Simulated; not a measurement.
**Run report: CuPd, geometry relaxation**

The run: geometry relaxation of CuPd (Pm-3m, 2 atoms in the cell). Method and program: DFT LDA, scalar-relativistic, plane waves, PAW, no spin polarisation.

The structure derives from an entry of the Crystallography Open Database. It belongs to a series of runs on one base structure; here: cell and atoms relaxed tightly for response. Figures and captions count atoms from 1; the log counts them from 0 in places.

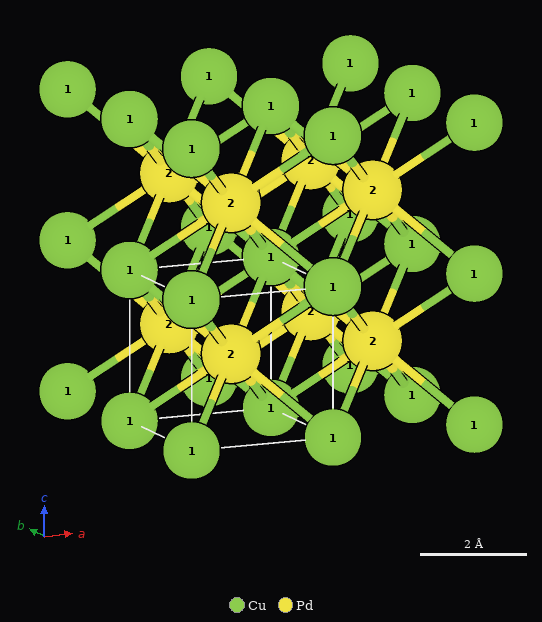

*The starting structure (ball-and-stick view of the cell of the calculation, repeated 2 × 2 × 2, seen slightly off an axis; atoms are numbered from 1 in the order of the input). An atom can appear more than once, as a periodic image.*

## Key numbers

| quantity | value |
| --- | --- |
| outcome | converged |
| space group (tolerance 0.01 Å) | Pm-3m (221) |
| electrons treated | 37 |
| free energy | −13400.5710 eV |
| Fermi energy | 19.129 eV |
| gap on the k-point mesh | none (metallic) |
| pressure | 0.01 GPa |
| final volume | 25.17 Å³ |
| largest force (length of the vector) at the end | under 0.001 eV/Å |
| final cell | a = 2.930 Å, b = 2.930 Å, c = 2.930 Å, α = 90.00°, β = 90.00°, γ = 90.00° |
| hardware | 1 thread of Arm Neoverse V1, 24 GiB of memory available, shared host |
| wall time | 13 s |
| peak memory | 0.35 GiB |

## Notes

Results are sensitive to the k-point mesh.

## Input file
```yaml
crystal:
  lattice:
    - [2.9298401453, 0.0, 0.0]
    - [0.0, 2.9298401453, 0.0]
    - [0.0, 0.0, 2.9298401453]
  atoms:
    - { symbol: Cu, position: [0.0, 0.0, 0.0] }
    - { symbol: Pd, position: [0.5, 0.5, 0.5] }
basis:
  ecutwfc: 420
kpoints:
  mp_grid: { grid: [14, 14, 14] }
hamiltonian:
  xc: lda
scf:
  occupations: { method: fermi_dirac, width: 0.15 }
output:
  forces: true
  stress: true
  eigenvalues: true
  write_density: true
  write_potential: true
  elf: true
  volumetric_format: npy
relax:
  adjacent_minimum: "off"
  f_tol: 0.001
  max_steps: 60
  cell: { stress_tol: 0.01 }
```

Run as:
```bash
dft run input.yaml --threads 1 --pin off --max-ram 3072MiB --backend cpu --events-out ev --progress --plain --runs-dir out
```

## Output
```
Engine: dft, aarch64-unknown-linux-gnu
Pseudopotentials: kind: paw
Pseudopotential: Cu, paw, valence charge 19, recommended cutoff 420 eV (normal), Cu.paw
Pseudopotential: Pd, paw, valence charge 18, recommended cutoff 420 eV (normal), Pd.paw
Functional definition: SPW92
  exchange = slater_x
  correlation = pw_c
Crystal: 2 atoms, lattice volume = 25.150 Å³
Basis set: ecut = 420 eV, 461 PW (Γ)
Bands: 23, of which v1, the nominal top of the filled ones, is band 19 counted from 1 (18 counted from 0)
Symmetry: 48 space group operations
Space group: Pm-3m (ITA 221), of the structure as read, at distance tolerance 2.9e-5 Å
k-points: 120 of 2744
Non-local potential: Cu, projectors of the file, l = 0: 3, l = 1: 2, l = 2: 3, l = 3: 1
Non-local potential: Pd, projectors of the file, l = 0: 2, l = 1: 2, l = 2: 2, l = 3: 1
PAW form: soft (Blöchl's): semilocal exchange-correlation on the pseudo side does not see the compensation charge
PAW frozen core: Cu, regenerated for the run's functional, and the local potential with it (the file was generated under x = pbe(κ = 0.804, μ = 0.2195149727645171), c = pbe(β = 0.06672455060314922))
PAW frozen core: Pd, regenerated for the run's functional, and the local potential with it (the file was generated under x = pbe(κ = 0.804, μ = 0.2195149727645171), c = pbe(β = 0.06672455060314922))
PAW one-centre angular grid: Cu, 590 points (default); XC on 64 Gauss nodes
PAW one-centre angular grid: Pd, 590 points (default); XC on 64 Gauss nodes
Initial density: superposition of atomic densities (neutral atoms: chi_scale 0, normalization atom), corrected by the library's trained network
Initial wavefunctions: pseudopotential atomic-orbital guess
Functional: x = slater, c = lda
SCF iter   1: F=—  HF=-13400.582745 eV  |F-HF|=—  |Δ(HF+E_count)|=         —  Δρ=1.71e-2  dr2=4.33e-2  ethr=1.77e-3  ⟨swp⟩=5.1  Hψ=11319  notcnv=0
preconditioner: auto → none  [metal: Δε(μ)=0.072 eV  Ē_g=11.176 eV  σ=0.150 eV  W_gap=0.12  n_scr=6 (ndim 8)  ℏωp=33.9 eV  f_vac=0.000  D(μ)=1.27/eV (n_scr^D=6)  sad-step TF]
SCF iter   2: F=—  HF=-13400.573711 eV  |F-HF|=—  |Δ(HF+E_count)|=   9.03e-3  Δρ=6.85e-3  dr2=1.38e-2  ethr=1.17e-4  ⟨swp⟩=2.3  Hψ=5133  notcnv=0
SCF iter   3: F=—  HF=-13400.571130 eV  |F-HF|=—  |Δ(HF+E_count)|=   2.58e-3  Δρ=1.49e-3  dr2=4.08e-4  ethr=3.74e-5  ⟨swp⟩=2.2  Hψ=3938  notcnv=0
SCF iter   4: F=—  HF=-13400.571016 eV  |F-HF|=—  |Δ(HF+E_count)|=   1.14e-4  Δρ=5.04e-4  dr2=6.28e-5  ethr=1.10e-6  ⟨swp⟩=1.4  Hψ=3219  notcnv=0
SCF iter   5: F=—  HF=-13400.571007 eV  |F-HF|=—  |Δ(HF+E_count)|=   8.51e-6  Δρ=5.77e-5  dr2=2.32e-7  ethr=1.70e-7  ⟨swp⟩=1.2  Hψ=2801  notcnv=0
SCF iter   6: F=-13400.571008 eV  HF=-13400.571008 eV  |F-HF|=5.17e-9  |Δ(HF+E_count)|=   1.18e-7  Δρ=5.13e-6  dr2=4.75e-9  ethr=2.70e-10  ⟨swp⟩=8.6  Hψ=18211  notcnv=0
SCF 1 converged in 6 iterations: F = -13400.571008 eV  dr2 = 4.75e-9
  greatest PAW one-centre occupation: 1.000 electrons in one spin orbital (limit 2), on the Cu atom at site 0 (counted from 0), in its partial waves of l = 0
relax step   1: F+E_penalty+E_count = -13400.57100758 eV  Δ(F+E_penalty+E_count) = +0.000e0 eV  max|allowed force component| = 1.972e-30 eV/Å  Δτ_max = 0.0000 Å  P = +0.136 GPa  Ω = 25.150 Å³  (6 SCF iters, dr2 threshold 1.00e-7 eV, accepted)
Crystal: 2 atoms, lattice volume = 25.165 Å³
Initial density: handed on by an earlier stage of this run
Initial wavefunctions: those handed on with the density
iter 1 solved again at ethr=7.27e-9 eV; its pass at ethr=3.10e-3 eV (dr2=2.69e-6 eV) is discarded
SCF iter   1: F=—  HF=-13400.571008 eV  |F-HF|=—  |Δ(HF+E_count)|=         —  Δρ=1.14e-4  dr2=3.11e-6  ethr=7.27e-9  ⟨swp⟩=2.2  Hψ=12574  notcnv=0
preconditioner: auto → none  [metal: Δε(μ)=0.133 eV  Ē_g=11.229 eV  σ=0.150 eV  W_gap=0.22  n_scr=6 (ndim 8)  ℏωp=33.9 eV  f_vac=0.000  D(μ)=1.21/eV (n_scr^D=6)]
SCF iter   2: F=—  HF=-13400.571007 eV  |F-HF|=—  |Δ(HF+E_count)|=   7.60e-7  Δρ=2.98e-5  dr2=2.07e-7  ethr=7.27e-9  ⟨swp⟩=2.4  Hψ=3750  notcnv=0
iter 3 did not close the SCF: its close was put off for the readings that it lacked (scf_convergence_deferred on its scf_iter line)
SCF iter   3: F=-13400.571007 eV  HF=-13400.571007 eV  |F-HF|=1.44e-8  |Δ(HF+E_count)|=   6.21e-8  Δρ=1.03e-5  dr2=2.11e-8  ethr=5.58e-10  ⟨swp⟩=2.2  Hψ=3955  notcnv=0
iter 4 did not close the SCF: its close was put off for the readings that it lacked (scf_convergence_deferred on its scf_iter line)
SCF iter   4: F=-13400.571007 eV  HF=-13400.571007 eV  |F-HF|=7.33e-10  |Δ(HF+E_count)|=   5.98e-9  Δρ=2.48e-6  dr2=1.17e-9  ethr=5.70e-11  ⟨swp⟩=2.7  Hψ=4604  notcnv=0
iter 5 did not close the SCF: its close was put off for the readings that it lacked (scf_convergence_deferred on its scf_iter line)
SCF iter   5: F=-13400.571007 eV  HF=-13400.571007 eV  |F-HF|=2.18e-11  |Δ(HF+E_count)|=  6.37e-11  Δρ=3.92e-7  dr2=2.23e-11  ethr=3.17e-12  ⟨swp⟩=1.5  Hψ=3121  notcnv=0
SCF iter   6: F=-13400.571007 eV  HF=-13400.571007 eV  |F-HF|=3.64e-12  |Δ(HF+E_count)|=  5.46e-12  Δρ=2.46e-8  dr2=8.37e-14  ethr=1.00e-12  ⟨swp⟩=4.0  Hψ=11635  notcnv=0
SCF 2 converged in 6 iterations: F = -13400.571007 eV  dr2 = 8.37e-14
relax step   2: F+E_penalty+E_count = -13400.57100736 eV  Δ(F+E_penalty+E_count) = +2.147e-7 eV  max|allowed force component| = 4.707e-29 eV/Å  Δτ_max = 0.0000 Å  P = +0.009 GPa  Ω = 25.165 Å³  energy of the carried Pulay correction = -7.232e-6 eV  (6 SCF iters, accepted)
Initial wavefunctions: pseudopotential atomic-orbital guess (no wavefunctions were taken with the density)
iter 1 solved again at ethr=1.55e-8 eV; its pass at ethr=3.10e-3 eV (dr2=5.74e-6 eV) is discarded
SCF iter   1: F=—  HF=-13400.571013 eV  |F-HF|=—  |Δ(HF+E_count)|=         —  Δρ=1.69e-6  dr2=4.81e-10  ethr=1.55e-8  ⟨swp⟩=3.4  Hψ=18576  notcnv=0
SCF iter   2: F=—  HF=-13400.571014 eV  |F-HF|=—  |Δ(HF+E_count)|=   6.55e-7  Δρ=2.08e-6  dr2=5.36e-10  ethr=1.30e-12  ⟨swp⟩=3.0  Hψ=6382  notcnv=0
SCF iter   3: F=—  HF=-13400.571014 eV  |F-HF|=—  |Δ(HF+E_count)|=  8.00e-11  Δρ=1.05e-6  dr2=1.27e-10  ethr=1.30e-12  ⟨swp⟩=1.0  Hψ=2762  notcnv=0
SCF iter   4: F=—  HF=-13400.571014 eV  |F-HF|=—  |Δ(HF+E_count)|=  1.82e-11  Δρ=7.72e-8  dr2=1.14e-12  ethr=3.45e-13 (applied; sched 1.00e-12)  ⟨swp⟩=2.5  Hψ=3750  notcnv=0
SCF iter   5: F=—  HF=-13400.571014 eV  |F-HF|=—  |Δ(HF+E_count)|=    0.00e0  Δρ=8.76e-8  dr2=1.26e-12  ethr=3.07e-15 (applied; sched 1.00e-12)  ⟨swp⟩=2.2  Hψ=4127  notcnv=0
iter 6 did not close the SCF: its close was put off for the readings that it lacked (scf_convergence_deferred on its scf_iter line)
SCF iter   6: F=-13400.571014 eV  HF=-13400.571014 eV  |F-HF|=3.64e-12  |Δ(HF+E_count)|=    0.00e0  Δρ=5.45e-8  dr2=4.70e-13  ethr=3.42e-15 (applied; sched 1.00e-12)  ⟨swp⟩=1.0  Hψ=2760  notcnv=0
iter 7 did not close the SCF: its close was put off for the readings that it lacked (scf_convergence_deferred on its scf_iter line)
SCF iter   7: F=-13400.571014 eV  HF=-13400.571014 eV  |F-HF|=3.64e-12  |Δ(HF+E_count)|=  3.64e-12  Δρ=1.80e-8  dr2=5.10e-14  ethr=2.16e-15 (applied; sched 1.00e-12)  ⟨swp⟩=1.0  Hψ=2760  notcnv=0
iter 8 did not close the SCF: its close was put off for the readings that it lacked (scf_convergence_deferred on its scf_iter line)
SCF iter   8: F=-13400.571014 eV  HF=-13400.571014 eV  |F-HF|=1.82e-12  |Δ(HF+E_count)|=  1.82e-12  Δρ=6.31e-9  dr2=6.28e-15  ethr=2.16e-15 (applied; sched 1.00e-12)  ⟨swp⟩=1.0  Hψ=2760  notcnv=0
iter 9 did not close the SCF: its close was put off for the readings that it lacked (scf_convergence_deferred on its scf_iter line)
SCF iter   9: F=-13400.571014 eV  HF=-13400.571014 eV  |F-HF|=1.82e-12  |Δ(HF+E_count)|=  1.82e-12  Δρ=1.81e-9  dr2=5.04e-16  ethr=2.16e-15 (applied; sched 1.00e-12)  ⟨swp⟩=1.0  Hψ=2760  notcnv=0
SCF iter  10: F=-13400.571014 eV  HF=-13400.571014 eV  |F-HF|=1.82e-12  |Δ(HF+E_count)|=    0.00e0  Δρ=2.15e-10  dr2=3.00e-18  ethr=1.00e-12  ⟨swp⟩=1.7  Hψ=6348  notcnv=0
SCF 3 converged in 10 iterations: F = -13400.571014 eV  dr2 = 3.00e-18
relax step   3: F+E_penalty+E_count = -13400.57101380 eV  Δ(F+E_penalty+E_count) = -6.435e-6 eV  max|allowed force component| = 1.604e-29 eV/Å  Δτ_max = 0.0000 Å  P = +0.009 GPa  Ω = 25.165 Å³  stress off target by 9.13e-3 GPa  SCF on the basis re-selected at this cell (its energy is not comparable with the rows above)  (10 SCF iters)
```

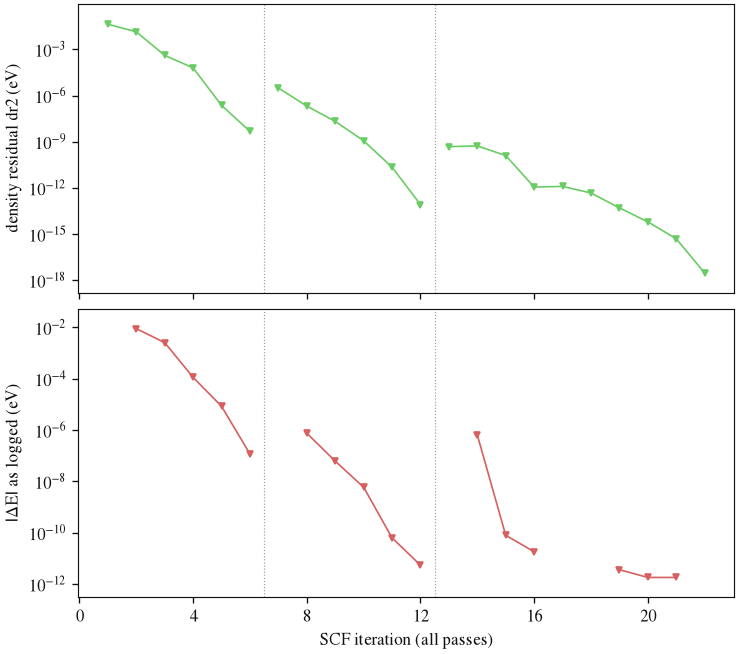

*Convergence of the self-consistent field: density residual dr2 and size of the energy change against the SCF iteration. The dotted lines part the SCF passes of the relaxation: geometry steps, rejected trials and re-solves on a re-selected basis.*

The passes take 6, 6 and 10 iterations.

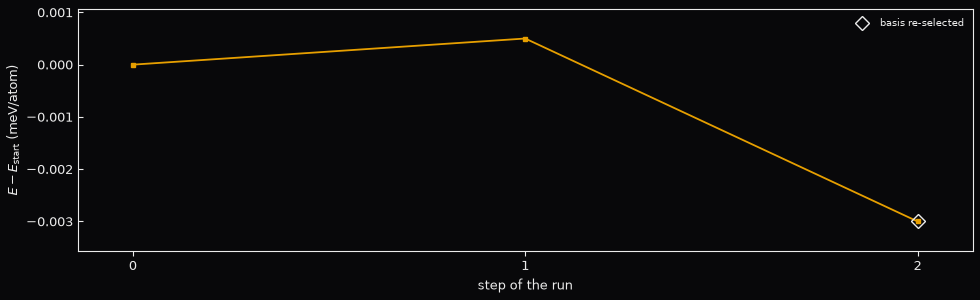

*Progress of the relaxation, step by step (the first geometry is step 0 here and step 1 in the log).*

After 1 geometry step the energy has risen by next to nothing (0.0 meV per atom). All forces vanish by symmetry, so only the cell relaxes. Pressure: 0.14 GPa at the start and 0.01 GPa at the end. The atoms keep their places relative to the cell (all moves are under 0.005 Å). A last SCF at the same geometry on a re-selected plane-wave basis shifts the energy by next to nothing (0.0 meV per atom).

```
basis re-selected at this cell: Δ(F+E_penalty+E_count) = -6.435e-6 eV, ΔP = +0.000 GPa vs the last step (what re-selecting the basis moved, of the pressure what is left beyond the Pulay correction that the steps carried, after the strain that the cell walked since its last selection, with what the two solves' SCF thresholds leave and, on support functions, any second-order correction that the steps lacked; it is no measure of the basis error at this ecutwfc). This SCF's stress stands 9.13e-3 GPa from its target on what of the cell is left free (relax.cell.stress_tol is 1.00e-2 GPa) and its largest allowed force component is 1.60e-29 eV/Å (relax.f_tol is 1.00e-3 eV/Å): within both
SCF converged after 10 iterations
Free energy (F): -13400.571014 eV
Harris-Foulkes:  -13400.571014 eV  (|F-HF|=1.82e-12)
Internal energy: -13400.471242 eV  (E = F + TS)
E sigma→0 (E₀):  -13400.521128 eV
Entropy (-TS):   -0.099772 eV (-49.886 meV/atom)
Fermi energy:    19.129478 eV
--- Per-component energies (eV) ---
  E_band       = -449.988457
  E_kinetic    = 816.509983
  E_local      = -5706.400443  (includes V_loc(G=0)·N_el)
  E_nonlocal   = 618.141209
  E_hartree    = 2467.600125
  E_xc         = -257.884614
  E_vxc        = -328.341011  (∫ρ·V_xc dr)
  E_paw        = -5216.776447  (= ΣΔE_a)
  E_vpaw       = -785.098868  (= ΣTr[D̂ρ^β])
  E_aug_tail   = 0.000425  (compensation charges beyond the density's cutoff)
  E_ewald      = -6122.791872
  E_core_change = 1.130394  (= ΣΔE_core)
  E_smearing   = -0.099772  (= −TS)
  E_closure    = -0.000000  (closes the sum)
  Σ components = -13400.571014   (vs F -13400.571014, Δ=0.00e0)
--- Forces (eV/Å), atoms counted from 1 ---
  atom   1  Cu     0.00000000    -0.00000000    -0.00000000
  atom   2  Pd     0.00000000     0.00000000    -0.00000000
  max |Σ_I F_I| component: 2.68e-29 eV/Å
--- Stress (GPa, compression-positive) ---
        0.009135       0.000000       0.000000
        0.000000       0.009135      -0.000000
        0.000000      -0.000000       0.009135
  P = ⅓ Tr σ = 0.0091 GPa (0.091 kbar)
--- Band table (eV; the first three rows and the last of 120) ---
  k-point 0: bands = ["-92.0164", "-64.7908", "-49.8349", "-49.8349", "-49.8349", "-30.5336", "-30.5336", "-30.5336", "10.7354", "14.0569", "14.0569", "16.3374", "16.3374", "16.3374", "17.8077", "17.8077", "18.8760", "18.8760", "18.8760", "28.1010", "28.1010", "28.1010", "35.6527"]
  k-point 1: bands = ["-92.0164", "-64.7904", "-49.8354", "-49.8348", "-49.8348", "-30.5395", "-30.5332", "-30.5332", "10.8389", "14.0991", "14.1120", "16.3362", "16.3362", "16.3655", "17.7627", "17.8256", "18.7726", "18.7726", "18.8446", "27.4866", "28.3189", "28.3189", "35.5584"]
  k-point 2: bands = ["-92.0163", "-64.7893", "-49.8369", "-49.8347", "-49.8347", "-30.5559", "-30.5321", "-30.5321", "11.1438", "14.2239", "14.2668", "16.3358", "16.3358", "16.4481", "17.6300", "17.8776", "18.4959", "18.4959", "18.7525", "26.0903", "28.9377", "28.9377", "35.2986"]
  k-point 119: bands = ["-92.0146", "-64.7672", "-49.8440", "-49.8440", "-49.8440", "-30.6274", "-30.6274", "-30.6274", "14.7625", "14.7625", "14.7625", "16.1245", "16.1245", "16.1245", "17.6765", "17.6765", "18.8017", "18.8017", "25.5411", "27.1985", "27.1985", "27.1985", "28.7253"]
--- Relaxed structure (2 steps of the walk, 2 accepted, 1 SCFs on fresh bases) ---
  F+E_penalty+E_count = -13400.57101380 eV   max|allowed force component| = 1.604e-29 eV/Å   (the final SCF, on the basis selected at the relaxed cell)
  cell:  # Å, volume = 25.1651 Å³
    - [2.9304415474436905, -3.009265538105056e-36, -3.009265538105056e-36]
    - [-3.009265538105056e-36, 2.9304415474436905, -1.0030885127016853e-36]
    - [-3.009265538105056e-36, -1.0030885127016853e-36, 2.9304415474436905]
  atoms:
    - { symbol: Cu, position: [4.2796213400534104e-38, 2.6747633375333815e-39, 7.854549544476363e-90] }
    - { symbol: Pd, position: [0.49999999999999994, 0.49999999999999994, 0.49999999999999994] }
```

## Trajectory as extended XYZ (Å, eV, eV/Å), 3 frames, from step=1 to step=3
```
2
Lattice="2.9298 0.0000 0.0000 0.0000 2.9298 0.0000 0.0000 0.0000 2.9298" Properties=species:S:1:pos:R:3:forces:R:3 step=1 energy=-13400.57101 pressure_GPa=0.14
Cu    0.0000    0.0000    0.0000    0.0000   0.0000   0.0000
Pd    1.4649    1.4649    1.4649    0.0000   0.0000   0.0000
2
Lattice="2.9304 0.0000 0.0000 0.0000 2.9304 0.0000 0.0000 0.0000 2.9304" Properties=species:S:1:pos:R:3:forces:R:3 step=2 energy=-13400.57101 pressure_GPa=0.01
Cu    0.0000    0.0000    0.0000    0.0000   0.0000   0.0000
Pd    1.4652    1.4652    1.4652    0.0000   0.0000   0.0000
2
Lattice="2.9304 0.0000 0.0000 0.0000 2.9304 0.0000 0.0000 0.0000 2.9304" Properties=species:S:1:pos:R:3:forces:R:3 step=3 energy=-13400.57101 pressure_GPa=0.01
Cu    0.0000    0.0000    0.0000    0.0000   0.0000   0.0000
Pd    1.4652    1.4652    1.4652    0.0000   0.0000   0.0000
```

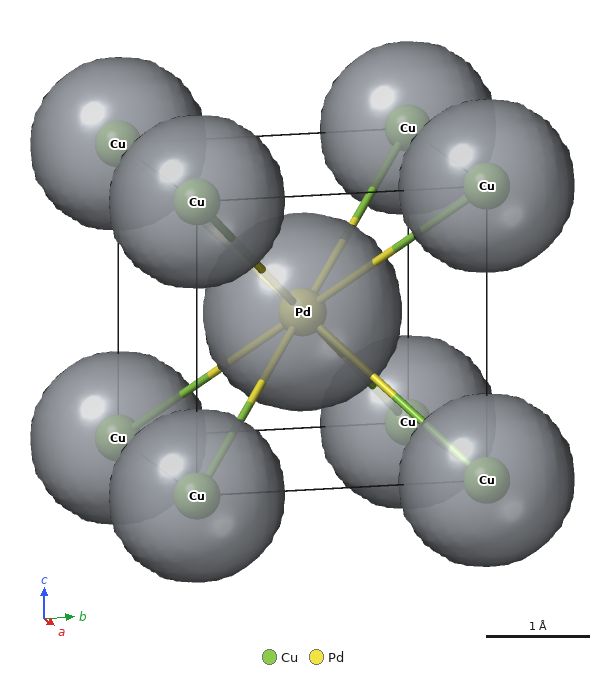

*Isosurface of the valence electron density at 0.8 e/Å³ (grey), seen slightly off an axis. Sticks mark near contacts. The outline is the cell set on symmetry axes.*

At this value the density breaks into separate islands; it holds about 85 % of the electrons treated as valence (semicore included). It is pinched off along the Cu–Pd (2.54 Å) contacts. On the grid the lowest density along these lines, outside the cores, is 0.34 e/Å³ (Cu–Pd, 2.54 Å). The fields are those of the smooth PAW valence density.

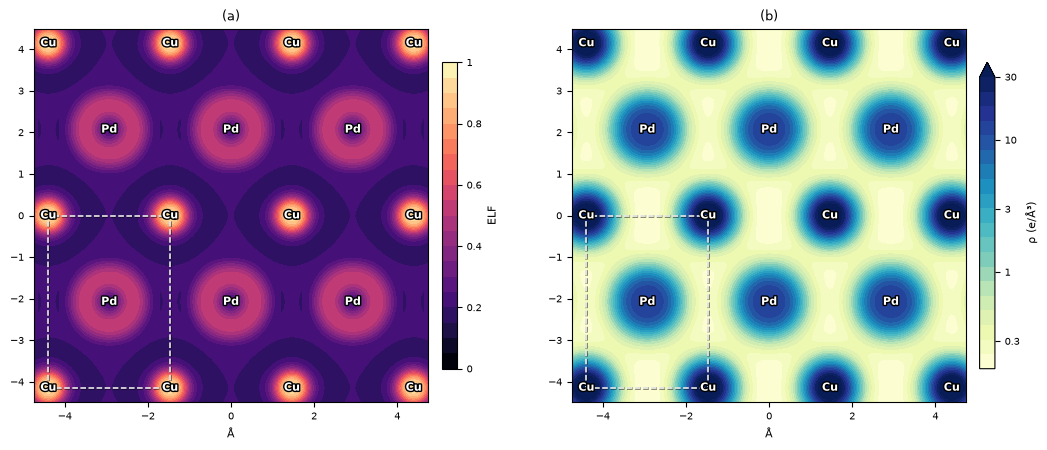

*(a) electron localisation function; (b) valence charge density (pseudo) on the (011) plane of the conventional cell.*

The section cuts through Cu and Pd sites. Cu–Pd (2.54 Å): ρ is about 0.35 e/Å³ halfway; the ELF is about 0.20 at the midpoint; no localised pair between them. Away from the nuclei the density in this plane falls to 0.19 e/Å³ at its lowest. The strong features right at Cu and Pd lie inside the PAW spheres (semicore, d or f shells) and say nothing about bonding.
